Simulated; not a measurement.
A series of calculations on Si₂W

## 1. Relaxation

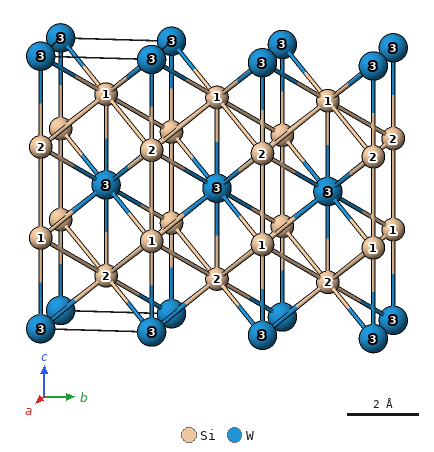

Starting structure of solid Si2W (set up in I4/mmm). Style: ball-and-stick. Shown: the conventional cell (2 times the calculation's cell), repeated 1 × 3 × 1 with one cell outlined, slightly off an axis. Lengths and directions refer to the drawn axes.

Level of theory: DFT r2SCAN, scalar-relativistic, plane waves, PAW.

Input
```yaml
crystal:
  lattice:
    - [-1.606, 1.606, 3.94]
    - [1.606, -1.606, 3.94]
    - [1.606, 1.606, -3.94]
  atoms:
    - { symbol: Si, position: [0.333, 0.333, 0.0] }
    - { symbol: Si, position: [0.667, 0.667, 0.0] }
    - { symbol: W, position: [0.0, 0.0, 0.0] }
basis:
  ecutwfc: 500
kpoints:
  mp_grid: { grid: [18, 18, 18] }
hamiltonian:
  xc: r2scan
scf:
  occupations: { method: gaussian, width: 0.1 }
output:
  forces: true
  stress: true
  eigenvalues: true
  write_density: true
  write_potential: true
  elf: true
  volumetric_format: npy
relax:
  adjacent_minimum: "off"
  f_tol: 0.005
  max_steps: 80
  cell: { stress_tol: 0.05 }
```

Launched with:
```bash
dft run input.yaml --threads 4 --pin off --max-ram 10240MiB --backend cpu --events-out ev --progress --plain --runs-dir out
```

What does the optimiser find from here?

Answer. The largest moves relative to the cell, 0.014 Å, are those of Si1 and Si2. Si1 goes along +c. W stays in place. The volume changes by −1.0 %, with a = b 3.212 → 3.211 Å (0.0 %), c 7.880 → 7.805 Å (−1.0 %). Near-neighbour distances that change, for instance: Si1–Si2 2.632 → 2.578 Å, Si1–W3 2.625 → 2.611 Å, Si1–Si2 (another image) 2.621 → 2.629 Å. The space group stays I4/mmm (No. 139). After 4 accepted moves (5 points after the start) the energy has fallen by 4.0 meV per atom. The largest force component goes from 0.33 to 0.00015 eV/Å. Pressure: −2.86 GPa at the start and 0.00 GPa at the end. At 1 point the geometry stayed and the basis and grid were re-selected for the new cell (energy shift of less than 0.05 meV per atom at most each time).

History of the run:

```json
{"step": "0", "E − E(0), meV/atom": "0.00", "largest force component, eV/Å": "0.3265", "pressure, GPa": "-2.86", "volume, Å³/atom": "13.550", "note": ""}
{"step": "1", "E − E(0), meV/atom": "-3.31", "largest force component, eV/Å": "0.0299", "pressure, GPa": "1.41", "volume, Å³/atom": "13.346", "note": ""}
{"step": "2", "E − E(0), meV/atom": "-4.05", "largest force component, eV/Å": "0.0224", "pressure, GPa": "0.06", "volume, Å³/atom": "13.409", "note": ""}
{"step": "3", "E − E(0), meV/atom": "-4.06", "largest force component, eV/Å": "0.0063", "pressure, GPa": "0.01", "volume, Å³/atom": "13.414", "note": ""}
{"step": "4", "E − E(0), meV/atom": "-4.06", "largest force component, eV/Å": "0.0002", "pressure, GPa": "0.00", "volume, Å³/atom": "13.414", "note": ""}
{"step": "5", "E − E(0), meV/atom": "-4.03", "largest force component, eV/Å": "0.0001", "pressure, GPa": "0.00", "volume, Å³/atom": "13.414", "note": "same geometry, new basis"}
```

The end point in the same view:

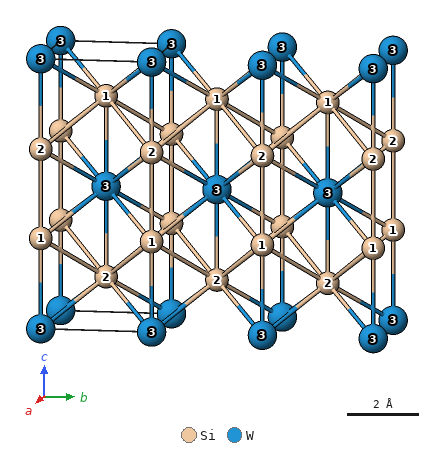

## 2. Relaxation

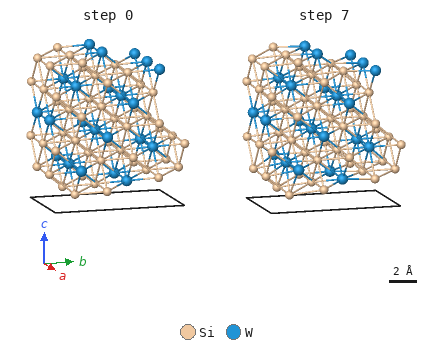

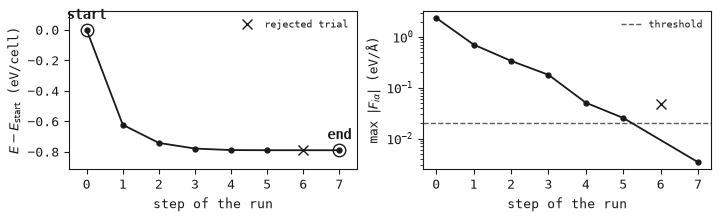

First and last geometry of a relaxation of a slab of composition Si₂W (cut from the I4/mmm phase), with the history of the run. A ball-and-stick model of the 2 × 1 repeat of the cell, outlined in the plane, without the vacuum, seen slightly off an axis.

Case: (1 0 2) slab, atoms relaxed. The slab is the (1 0 2) face of Si2W.

All numbers below come from DFT r2SCAN, scalar-relativistic, plane waves, PAW. (plane-wave cutoff 500 eV; k-point mesh 11 × 4 × 1; occupations gaussian; smearing width 0.1 eV; no spin polarisation; dipole correction; atoms relaxed in a fixed cell; force threshold 0.02 eV/Å; at most 60 steps)

What do the curves and the structures tell?

It converged. The energy falls by 0.789 eV per cell of the calculation in 6 accepted moves (7 points after the start). Largest force component: 2.3 eV/Å at the start, 0.0034 eV/Å at the end. The line search rejected the trial step at point 6 of the run, counted from 0. The largest move relative to the structure's centre is that of a Si atom, 0.16 Å at 15° to the normal (−c side). By element the largest moves are Si 0.16 Å, W 0.15 Å. The cell stays as it was. Among the contacts that change: Si–Si 2.578 → 2.385 Å, Si–Si 2.629 → 2.796 Å, Si–W 2.611 → 2.464 Å, W–W 3.211 → 3.068 Å. Bond angles that change, for instance: Si–W–Si 104.1° → 110.9°, Si–W–Si 119.6° → 125.6°, Si–W–Si 75.9° → 81.3°.

```
step  E − E(0), meV/atom  largest force component, eV/Å      note
   0                0.00                         2.3468          
   1              -23.04                         0.7025          
   2              -27.44                         0.3363          
   3              -28.81                         0.1789          
   4              -29.18                         0.0505          
   5              -29.21                         0.0253          
   6              -29.20                         0.0468  rejected
   7              -29.22                         0.0034
```

## 3. A change

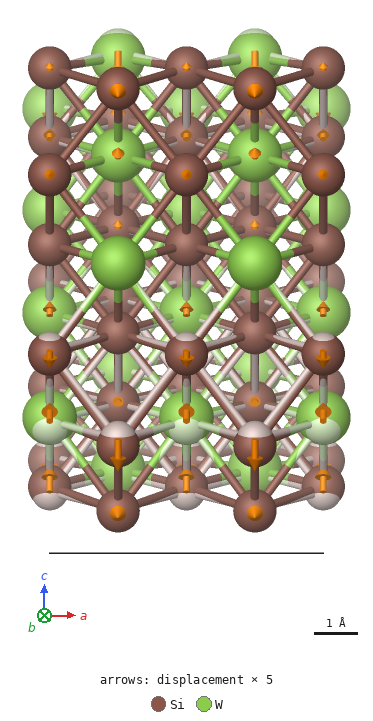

A (1 0 2) slab of Si$_{2}$W as cut from the relaxed bulk, drawn pale, and a changed version of it, drawn solid. The orange arrows show how the atoms are displaced, magnified 5 times. Style: ball-and-stick. Shown: the 2 × 1 repeat of the cell, outlined in the plane, without the vacuum, along the b axis.

These are results of an electronic-structure code, DFT r2SCAN, scalar-relativistic, plane waves, PAW, not measurements. (plane-wave cutoff 500 eV; occupations gaussian; smearing width 0.1 eV; no spin polarisation) The k-mesh is chosen for each cell (11×4×27, 11×4×1).

> Describe the change and its computed effect.

The atoms of the slab are relaxed at the bulk's in-plane cell. The surface energy (mean of the two faces) falls from 3.20 to 3.01 J/m². The top spacing, between the W and Si planes, goes from 0.42 to 0.24 Å (−41.9 %), the bottom one (Si to Si) from 0.40 to 0.57 Å (+43.3 %). The lattice vectors keep their values. A Si atom moves most relative to the structure's centre: 0.16 Å at 15° to the normal (−c side). Largest moves by element: Si 0.16 Å, W 0.15 Å. Among the bonded contacts that change: Si–Si 2.578 → 2.385 to 2.666 Å, Si–Si 2.629 → 2.543 to 2.796 Å, Si–W 2.612 → 2.464 to 2.726 Å.

Wall times, where recorded: r2SCAN single point (2 runs, 3 to 27 atoms), 13 s to 3.5 min each; r2SCAN relaxation (27 atoms), 24 min. They ran on 4 threads of Arm Neoverse V1. This isn't a like-for-like benchmark. The hosts were shared with other jobs. The program was a development build.
